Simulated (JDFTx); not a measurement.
**Geometry relaxation of SrC2 (part 2 of 3)**

SrC2 (3 atoms in the cell); Kohn-Sham DFT of a periodic cell, r2SCAN, SG15-PBE-1.2, no spin polarisation (JDFTx 1.7.0 (patched build)); cutoff 1360.57 eV, 4×4×4 k-mesh, fermi-dirac of 0.05 eV. The structure derives from an entry of the Crystallography Open Database.

Geometry of the input (Å; fractional positions):
```
-2.0572  2.0572  3.3830
2.0572  -2.0572  3.3830
2.0572  2.0572  -3.3830
Sr 0.0000  0.0000  0.0000
C  0.5880  0.5880  -0.0000
C  0.4120  0.4120  -0.0000
```

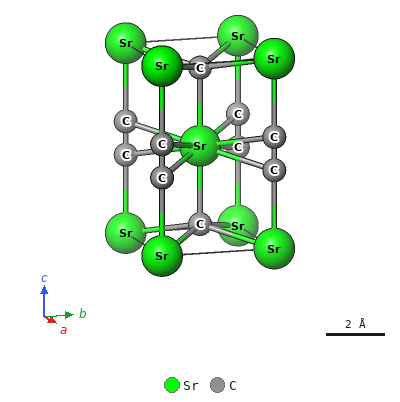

Figure 1. The structure as given in the input (ball-and-stick view of the cell 2 times as large as that of the calculation, set on its symmetry axes, seen slightly off an axis). An atom can appear more than once, as a periodic image.

**The program's output, continued**
```
# Strain tensor in Cartesian coordinates:
[  -0.00016674            0            0  ]
[            0  -0.00016674            0  ]
[            0            0   0.00256711  ]

# Stress tensor in Cartesian coordinates [Eh/a0^3]:
[  1.14144e-05            0            0  ]
[            0  1.14144e-05            0  ]
[            0            0  7.89937e-05  ]

# Ionic positions in cartesian coordinates:
ion Sr   0.000000000000000   0.000000000000000  -0.000000000000000 1
ion C   0.000000000000000  -0.000000000000000   7.601760435455204 1
ion C   0.000000000000000  -0.000000000000000   5.216949254316376 1

# Forces in Cartesian coordinates:
force Sr  -0.000000000000000   0.000000000000000   0.000000000000000 1
force C   0.000000000000000   0.000000000000000  -0.015526792445133 1
force C  -0.000000000000000  -0.000000000000000   0.015526792445132 1

# Energy components:
   Eewald =      -32.3691179640881685
       EH =        8.3709930775643500
     Eloc =      -29.4042721414529495
      Enl =        1.9928719631529042
      Exc =       -7.7978033031576439
       KE =       16.6520206270649140
-------------------------------------
     Etot =      -42.5553077409165965
       TS =        0.0000000000060722
-------------------------------------
        F =      -42.5553077409226717

LatticeMinimize: Iter:   2  F: -42.555307740922672  |grad|_K:  2.237e-02  alpha:  1.000e+00  linmin: -5.983e-01

-------- Electronic minimization -----------
Will mix electronic and kinetic density at each iteration.
	FillingsUpdate:  mu: +0.198088823  nElectrons: 18.000000
	FillingsUpdate:  mu: +0.197564153  nElectrons: 18.000000
SCF: Cycle:  0   F: -42.555083008870085   dF: -1.709e-03   |Residual|: 4.898e-02   |deigs|: 1.680e-04
	FillingsUpdate:  mu: +0.198624387  nElectrons: 18.000000
SCF: Cycle:  1   F: -42.555392002876744   dF: -3.090e-04   |Residual|: 2.348e-02   |deigs|: 2.077e-03
	FillingsUpdate:  mu: +0.199073760  nElectrons: 18.000000
SCF: Cycle:  2   F: -42.555455882733405   dF: -6.388e-05   |Residual|: 4.990e-03   |deigs|: 1.360e-03
	FillingsUpdate:  mu: +0.198653524  nElectrons: 18.000000
SCF: Cycle:  3   F: -42.555458558944245   dF: -2.676e-06   |Residual|: 2.531e-03   |deigs|: 4.804e-04
	FillingsUpdate:  mu: +0.198696254  nElectrons: 18.000000
SCF: Cycle:  4   F: -42.555459581520743   dF: -1.023e-06   |Residual|: 5.266e-04   |deigs|: 1.450e-04
	FillingsUpdate:  mu: +0.198735777  nElectrons: 18.000000
SCF: Cycle:  5   F: -42.555459634162460   dF: -5.264e-08   |Residual|: 4.810e-04   |deigs|: 5.136e-05
	FillingsUpdate:  mu: +0.198709204  nElectrons: 18.000000
SCF: Cycle:  6   F: -42.555459707147278   dF: -7.298e-08   |Residual|: 4.374e-05   |deigs|: 1.918e-04
	FillingsUpdate:  mu: +0.198702874  nElectrons: 18.000000
SCF: Cycle:  7   F: -42.555459711491871   dF: -4.345e-09   |Residual|: 5.537e-05   |deigs|: 1.539e-04
	FillingsUpdate:  mu: +0.198704199  nElectrons: 18.000000
SCF: Cycle:  8   F: -42.555459713101399   dF: -1.610e-09   |Residual|: 3.367e-05   |deigs|: 1.270e-04
	FillingsUpdate:  mu: +0.198705144  nElectrons: 18.000000
SCF: Cycle:  9   F: -42.555459713425087   dF: -3.237e-10   |Residual|: 8.734e-06   |deigs|: 6.100e-05
	FillingsUpdate:  mu: +0.198705461  nElectrons: 18.000000
SCF: Cycle: 10   F: -42.555459713549894   dF: -1.248e-10   |Residual|: 7.282e-06   |deigs|: 4.112e-05
SCF: Converged (|Delta E|<1.000000e-09 for 2 iters).

Setting wave functions to eigenvectors of Hamiltonian
# Lattice vectors:
R =
[     -3.88655      3.88655      3.88655  ]
[      3.88655     -3.88655      3.88655  ]
[      6.40699      6.40699     -6.40699  ]
unit cell volume = 387.116

# Strain tensor in Cartesian coordinates:
[ -0.000232703            0            0  ]
[            0 -0.000232703            0  ]
[            0            0   0.00219703  ]

# Stress tensor in Cartesian coordinates [Eh/a0^3]:
[  1.33475e-05            0            0  ]
[            0  1.33475e-05            0  ]
[            0            0 -1.88161e-05  ]

# Ionic positions in cartesian coordinates:
ion Sr   0.000000000000000   0.000000000000000  -0.000000000000000 1
ion C   0.000000000000000  -0.000000000000000   7.588498317433190 1
ion C   0.000000000000000   0.000000000000000   5.225479588786175 1

# Forces in Cartesian coordinates:
force Sr  -0.000000000000000  -0.000000000000000  -0.000000000000000 1
force C  -0.000000000000000   0.000000000000000   0.001677248569441 1
force C  -0.000000000000000  -0.000000000000000  -0.001677248569441 1

# Energy components:
   Eewald =      -32.3263858511075384
       EH =        8.4082260123573374
     Eloc =      -29.5082164580409625
      Enl =        1.9880087207242265
      Exc =       -7.8058585958992701
       KE =       16.6887664584203357
-------------------------------------
     Etot =      -42.5554597135458721
       TS =        0.0000000000040204
-------------------------------------
        F =      -42.5554597135498938

LatticeMinimize: Iter:   3  F: -42.555459713549894  |grad|_K:  2.763e-03  alpha:  1.000e+00  linmin:  2.368e-01

-------- Electronic minimization -----------
Will mix electronic and kinetic density at each iteration.
	FillingsUpdate:  mu: +0.198705461  nElectrons: 18.000000
	FillingsUpdate:  mu: +0.198811145  nElectrons: 18.000000
SCF: Cycle:  0   F: -42.555458426722303   dF: -1.514e-05   |Residual|: 4.763e-03   |deigs|: 1.381e-04
	FillingsUpdate:  mu: +0.198689207  nElectrons: 18.000000
SCF: Cycle:  1   F: -42.555461465254062   dF: -3.039e-06   |Residual|: 2.321e-03   |deigs|: 2.206e-04
	FillingsUpdate:  mu: +0.198626253  nElectrons: 18.000000
[... 5 further cycles ...]
SCF: Cycle:  7   F: -42.555462215849467   dF: -4.114e-10   |Residual|: 5.366e-06   |deigs|: 2.791e-05
	FillingsUpdate:  mu: +0.198669929  nElectrons: 18.000000
SCF: Cycle:  8   F: -42.555462216006468   dF: -1.570e-10   |Residual|: 9.022e-06   |deigs|: 6.867e-05
SCF: Converged (|Delta E|<1.000000e-09 for 2 iters).

Setting wave functions to eigenvectors of Hamiltonian
# Lattice vectors:
R =
[     -3.88634      3.88634      3.88634  ]
[      3.88634     -3.88634      3.88634  ]
[      6.40747      6.40747     -6.40747  ]
unit cell volume = 387.105

# Strain tensor in Cartesian coordinates:
[ -0.000284731            0            0  ]
[            0 -0.000284731            0  ]
[            0            0   0.00227297  ]

# Stress tensor in Cartesian coordinates [Eh/a0^3]:
[  1.29432e-05            0            0  ]
[            0  1.29432e-05            0  ]
[            0            0 -8.76255e-06  ]

# Ionic positions in cartesian coordinates:
ion Sr   0.000000000000000   0.000000000000000  -0.000000000000000 1
ion C  -0.000000000000000   0.000000000000000   7.590056956623452 1
ion C  -0.000000000000000   0.000000000000000   5.224891909252482 1

# Forces in Cartesian coordinates:
force Sr   0.000000000000000   0.000000000000000   0.000000000000000 1
force C   0.000000000000000   0.000000000000000  -0.000076432297810 1
force C   0.000000000000000   0.000000000000000   0.000076432297810 1

# Energy components:
   Eewald =      -32.3315418672440060
       EH =        8.4041003284462334
     Eloc =      -29.4965973951404692
      Enl =        1.9884781128905662
      Exc =       -7.8050864533074495
       KE =       16.6851850583528538
-------------------------------------
     Etot =      -42.5554622160022689
       TS =        0.0000000000042012
-------------------------------------
        F =      -42.5554622160064682

LatticeMinimize: Iter:   4  F: -42.555462216006468  |grad|_K:  1.084e-03  alpha:  1.000e+00  linmin: -5.732e-02

-------- Electronic minimization -----------
Will mix electronic and kinetic density at each iteration.
	FillingsUpdate:  mu: +0.198669929  nElectrons: 18.000000
	FillingsUpdate:  mu: +0.198717167  nElectrons: 18.000000
SCF: Cycle:  0   F: -42.555462858723246   dF: -1.452e-07   |Residual|: 2.771e-04   |deigs|: 3.478e-05
	FillingsUpdate:  mu: +0.198704067  nElectrons: 18.000000
SCF: Cycle:  1   F: -42.555462876676266   dF: -1.795e-08   |Residual|: 1.722e-04   |deigs|: 2.278e-05
	FillingsUpdate:  mu: +0.198689834  nElectrons: 18.000000
SCF: Cycle:  2   F: -42.555462879519602   dF: -2.843e-09   |Residual|: 3.186e-05   |deigs|: 2.128e-05
	FillingsUpdate:  mu: +0.198692021  nElectrons: 18.000000
SCF: Cycle:  3   F: -42.555462879800444   dF: -2.808e-10   |Residual|: 1.464e-05   |deigs|: 1.247e-05
	FillingsUpdate:  mu: +0.198692148  nElectrons: 18.000000
SCF: Cycle:  4   F: -42.555462879870667   dF: -7.022e-11   |Residual|: 4.308e-06   |deigs|: 1.292e-05
SCF: Converged (|Delta E|<1.000000e-09 for 2 iters).

Setting wave functions to eigenvectors of Hamiltonian
LatticeMinimize: 	Wolfe criterion not satisfied: alpha: 1  (E-E0)/|gdotd0|: -0.992381  gdotd/gdotd0: 0.98325 (taking cubic step)

-------- Electronic minimization -----------
Will mix electronic and kinetic density at each iteration.
	FillingsUpdate:  mu: +0.198692148  nElectrons: 18.000000
	FillingsUpdate:  mu: +0.198787585  nElectrons: 18.000000
SCF: Cycle:  0   F: -42.555464089817299   dF: -5.837e-07   |Residual|: 5.568e-04   |deigs|: 1.421e-05
	FillingsUpdate:  mu: +0.198761096  nElectrons: 18.000000
SCF: Cycle:  1   F: -42.555464162486622   dF: -7.267e-08   |Residual|: 3.461e-04   |deigs|: 3.035e-05
	FillingsUpdate:  mu: +0.198732252  nElectrons: 18.000000
[... 2 further cycles ...]
SCF: Cycle:  4   F: -42.555464175564317   dF: -3.124e-10   |Residual|: 8.249e-06   |deigs|: 9.386e-06
	FillingsUpdate:  mu: +0.198736892  nElectrons: 18.000000
SCF: Cycle:  5   F: -42.555464175632160   dF: -6.784e-11   |Residual|: 5.845e-06   |deigs|: 8.534e-06
SCF: Converged (|Delta E|<1.000000e-09 for 2 iters).

Setting wave functions to eigenvectors of Hamiltonian
LatticeMinimize: 	Wolfe criterion not satisfied: alpha: 3  (E-E0)/|gdotd0|: -2.92936  gdotd/gdotd0: 0.952597 (taking cubic step)

-------- Electronic minimization -----------
Will mix electronic and kinetic density at each iteration.
	FillingsUpdate:  mu: +0.198736892  nElectrons: 18.000000
	FillingsUpdate:  mu: +0.198927565  nElectrons: 18.000000
SCF: Cycle:  0   F: -42.555466297548847   dF: -2.329e-06   |Residual|: 1.113e-03   |deigs|: 7.999e-06
	FillingsUpdate:  mu: +0.198874868  nElectrons: 18.000000
SCF: Cycle:  1   F: -42.555466587277571   dF: -2.897e-07   |Residual|: 6.910e-04   |deigs|: 5.665e-05
	FillingsUpdate:  mu: +0.198817378  nElectrons: 18.000000
[... 3 further cycles ...]
SCF: Cycle:  5   F: -42.555466639477743   dF: -2.712e-10   |Residual|: 1.153e-05   |deigs|: 4.847e-06
	FillingsUpdate:  mu: +0.198825667  nElectrons: 18.000000
SCF: Cycle:  6   F: -42.555466639567065   dF: -8.932e-11   |Residual|: 4.465e-06   |deigs|: 4.139e-06
SCF: Converged (|Delta E|<1.000000e-09 for 2 iters).

Setting wave functions to eigenvectors of Hamiltonian
# Lattice vectors:
R =
[     -3.88488      3.88488      3.88488  ]
[      3.88488     -3.88488      3.88488  ]
[      6.40912      6.40912     -6.40912  ]
unit cell volume = 386.913

# Strain tensor in Cartesian coordinates:
[ -0.000660957            0            0  ]
[            0 -0.000660957            0  ]
[            0            0   0.00253052  ]

# Stress tensor in Cartesian coordinates [Eh/a0^3]:
[  1.15991e-05            0            0  ]
[            0  1.15991e-05            0  ]
[            0            0 -7.15669e-06  ]

# Ionic positions in cartesian coordinates:
ion Sr   0.000000000000000   0.000000000000000  -0.000000000000000 1
ion C   0.000000000000000  -0.000000000000000   7.591748353674050 1
ion C   0.000000000000000  -0.000000000000000   5.226493556338897 1

# Forces in Cartesian coordinates:
force Sr   0.000000000000000   0.000000000000000   0.000000000000000 1
force C  -0.000000000000000  -0.000000000000000  -0.000131205293169 1
force C  -0.000000000000000  -0.000000000000000   0.000131205293169 1

# Energy components:
   Eewald =      -32.3374292520489348
       EH =        8.4012523123669993
     Eloc =      -29.4880834421310709
      Enl =        1.9884793702659957
      Exc =       -7.8052365872611453
       KE =       16.6855509592453899
-------------------------------------
     Etot =      -42.5554666395627663
       TS =        0.0000000000043013
-------------------------------------
        F =      -42.5554666395670651

LatticeMinimize: Iter:   5  F: -42.555466639567065  |grad|_K:  9.686e-04  alpha:  7.000e+00  linmin: -8.632e-01

-------- Electronic minimization -----------
Will mix electronic and kinetic density at each iteration.
	FillingsUpdate:  mu: +0.198825667  nElectrons: 18.000000
	FillingsUpdate:  mu: +0.200595897  nElectrons: 18.000000
SCF: Cycle:  0   F: -42.555460256079293   dF: -1.629e-04   |Residual|: 1.309e-02   |deigs|: 2.223e-05
	FillingsUpdate:  mu: +0.199994464  nElectrons: 18.000000
SCF: Cycle:  1   F: -42.555473108860610   dF: -1.285e-05   |Residual|: 6.416e-03   |deigs|: 5.995e-04
	FillingsUpdate:  mu: +0.199504669  nElectrons: 18.000000
[... 6 further cycles ...]
SCF: Cycle:  8   F: -42.555477951485180   dF: -5.182e-10   |Residual|: 9.567e-06   |deigs|: 2.094e-06
	FillingsUpdate:  mu: +0.199573581  nElectrons: 18.000000
SCF: Cycle:  9   F: -42.555477951613952   dF: -1.288e-10   |Residual|: 1.434e-05   |deigs|: 1.670e-06
SCF: Converged (|Delta E|<1.000000e-09 for 2 iters).

Setting wave functions to eigenvectors of Hamiltonian
# Lattice vectors:
R =
[     -3.87751      3.87751      3.87751  ]
[      3.87751     -3.87751      3.87751  ]
[      6.41726      6.41726     -6.41726  ]
unit cell volume = 385.935

# Strain tensor in Cartesian coordinates:
[  -0.00255811            0            0  ]
[            0  -0.00255811            0  ]
[            0            0   0.00380372  ]

# Stress tensor in Cartesian coordinates [Eh/a0^3]:
[  4.38023e-06            0            0  ]
[            0  4.38023e-06            0  ]
[            0            0  1.05247e-05  ]

# Ionic positions in cartesian coordinates:
ion Sr   0.000000000000000   0.000000000000000  -0.000000000000000 1
ion C   0.000000000000000   0.000000000000000   7.601235879548750 1
ion C  -0.000000000000000   0.000000000000000   5.233285012172200 1

# Forces in Cartesian coordinates:
force Sr  -0.000000000000000   0.000000000000000   0.000000000000000 1
force C   0.000000000000000   0.000000000000000  -0.002248746090254 1
force C  -0.000000000000000  -0.000000000000000   0.002248746090253 1

# Energy components:
   Eewald =      -32.3725182543445200
       EH =        8.3826174366630966
     Eloc =      -29.4330391638950637
      Enl =        1.9889629848093688
      Exc =       -7.8051950165812549
       KE =       16.6836940617395051
-------------------------------------
     Etot =      -42.5554779516088786
       TS =        0.0000000000050767
-------------------------------------
        F =      -42.5554779516139519

LatticeMinimize: Iter:   6  F: -42.555477951613952  |grad|_K:  3.245e-03  alpha:  1.000e+00  linmin: -1.152e-01

-------- Electronic minimization -----------
Will mix electronic and kinetic density at each iteration.
	FillingsUpdate:  mu: +0.199573581  nElectrons: 18.000000
	FillingsUpdate:  mu: +0.201161870  nElectrons: 18.000000
SCF: Cycle:  0   F: -42.555466547356083   dF: -2.150e-04   |Residual|: 1.169e-02   |deigs|: 1.491e-05
	FillingsUpdate:  mu: +0.200784472  nElectrons: 18.000000
SCF: Cycle:  1   F: -42.555476001229486   dF: -9.454e-06   |Residual|: 6.397e-03   |deigs|: 4.892e-04
	FillingsUpdate:  mu: +0.200361264  nElectrons: 18.000000
[... 6 further cycles ...]
SCF: Cycle:  8   F: -42.555481813944382   dF: -9.524e-10   |Residual|: 2.307e-05   |deigs|: 1.436e-06
	FillingsUpdate:  mu: +0.200399422  nElectrons: 18.000000
SCF: Cycle:  9   F: -42.555481814129521   dF: -1.851e-10   |Residual|: 5.518e-06   |deigs|: 8.872e-07
SCF: Converged (|Delta E|<1.000000e-09 for 2 iters).

Setting wave functions to eigenvectors of Hamiltonian
# Lattice vectors:
R =
[     -3.87045      3.87045      3.87045  ]
[      3.87045     -3.87045      3.87045  ]
[      6.42466      6.42466     -6.42466  ]
unit cell volume = 384.975

# Strain tensor in Cartesian coordinates:
[   -0.0043734            0            0  ]
[            0   -0.0043734            0  ]
[            0            0    0.0049616  ]

# Stress tensor in Cartesian coordinates [Eh/a0^3]:
[ -2.27491e-06            0            0  ]
[            0 -2.27491e-06            0  ]
[            0            0   9.6539e-06  ]

# Ionic positions in cartesian coordinates:
ion Sr   0.000000000000000   0.000000000000000  -0.000000000000000 1
ion C   0.000000000000000  -0.000000000000000   7.607988626223808 1
ion C   0.000000000000000  -0.000000000000000   5.241336780116655 1
```

The command was `jdftx -c 2 -i SrC2.in -o SrC2.out`.
